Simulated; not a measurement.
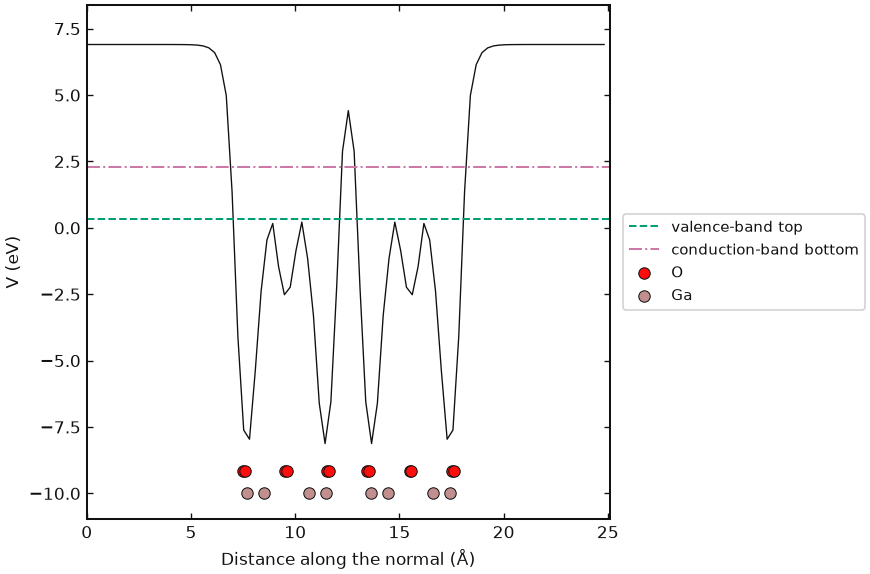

Plane-averaged electrostatic potential energy of an electron across the slab; circles at the bottom mark the heights of the atoms. System: a (100) slab cut from Ga₂O₃ (C2/m), ended by GaO₂ planes, 20 atoms in the cell. Method: DFT PBEsol, scalar-relativistic, plane waves, PAW, no spin polarisation, 9×5×1 k mesh, 420 eV cutoff.

From the vacuum level at the right face the ionisation potential is 6.56 eV and the electron affinity 4.61 eV; the left face gives the same. The slab's gap, their difference before rounding, is 1.95 eV. The two vacuum levels agree, so the slab has no net dipole along its normal. The outermost atoms are 10.1 Å apart, which leaves 15.0 Å of vacuum in a cell 25.1 Å high.

The atoms aren't at rest in this cell (largest force 2.1 eV/Å), so the relaxed material can differ.

Cost: the PBEsol single point behind this (20 atoms in its input) needed 48 s of wall time on 2 threads of Intel Xeon Platinum 8259CL (Skylake/Cascade Lake), with a peak memory of 1.2 GiB. The host was shared, and the program was a development build.
